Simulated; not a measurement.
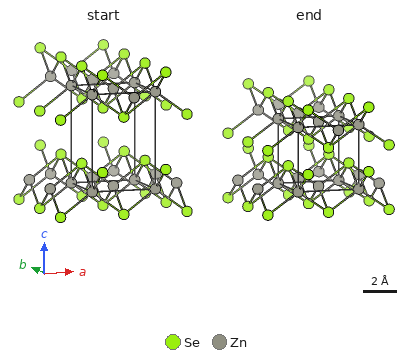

The structure of a crystal of ZnSe (set up in P4/nmm) before (left) and after (right) a relaxation, at one scale.

A ball-and-stick model of the cell of the calculation, repeated 1 × 2 × 1 with one cell outlined, seen slightly off an axis.

The run lets cell and atoms move.

The calculation used Kohn-Sham DFT of a periodic cell, LDA, built-in PAW.

The input:
```yaml
crystal:
  lattice:
    - [4.107702, 0.0, 0.0]
    - [0.0, 4.107702, 0.0]
    - [0.0, 0.0, 6.07035]
  atoms:
    - { symbol: Se, position: [0.5, 0.0, 0.75372] }
    - { symbol: Se, position: [0.0, 0.5, 0.24628] }
    - { symbol: Zn, position: [0.5, 0.5, 0.0] }
    - { symbol: Zn, position: [0.0, 0.0, 0.0] }
hamiltonian:
  xc: lda
  pseudopotentials: { kind: paw }
kpoints:
  mp_grid: { grid: [5, 5, 4] }
scf:
  occupations: { method: fermi_dirac, width: 0.05 }
output:
  forces: true
  stress: true
  eigenvalues: true
relax:
  f_tol: 0.01
  max_steps: 40
  cell: { stress_tol: 0.05, p_target: 20.0 }
```

Command:
```bash
dft run input.yaml --threads 2 --pin off --max-ram 5632MiB --backend cpu --events-out ev --progress --plain --runs-dir out
```

> What changed between the two?

The energy rises by 178 meV per atom in 10 accepted moves (11 points after the start). With the target pressure of 20 GPa, the enthalpy E + pV changes by −1072 meV per atom. Largest force component: 0.63 eV/Å at the start, 0.00031 eV/Å at the end. The pressure goes from −4.68 to 19.98 GPa. At 1 point the geometry stayed and the basis and grid were re-selected for the new cell (energy shift of 1.3 meV per atom at most each time). The largest moves relative to the cell, 0.37 Å, are those of Se atoms. Zn stays in place. Cell: a = b 4.108 → 3.938 Å (−4.1 %), c 6.070 → 4.022 Å (−33.7 %). Volume −39.1 %. Near-neighbour distances that change, for instance: Se–Se 4.234 → 3.076 Å, Se–Zn 2.540 → 2.391 Å. Bond angles that change, for instance: Se–Zn–Se 107.9° → 110.8°, Zn–Se–Zn 107.9° → 110.8°. The space group stays P4/nmm (No. 129).

Limits of the set-up: layers or molecules are held without a dispersion correction, so any spacing between them is unreliable.

Timing: the LDA cell relaxation behind this (4 atoms in its input) took 10 s on 2 threads of AMD EPYC 9R45 (Zen 5), with a peak memory of 0.47 GiB. The host was shared, so the time is rough. The program was a development build.
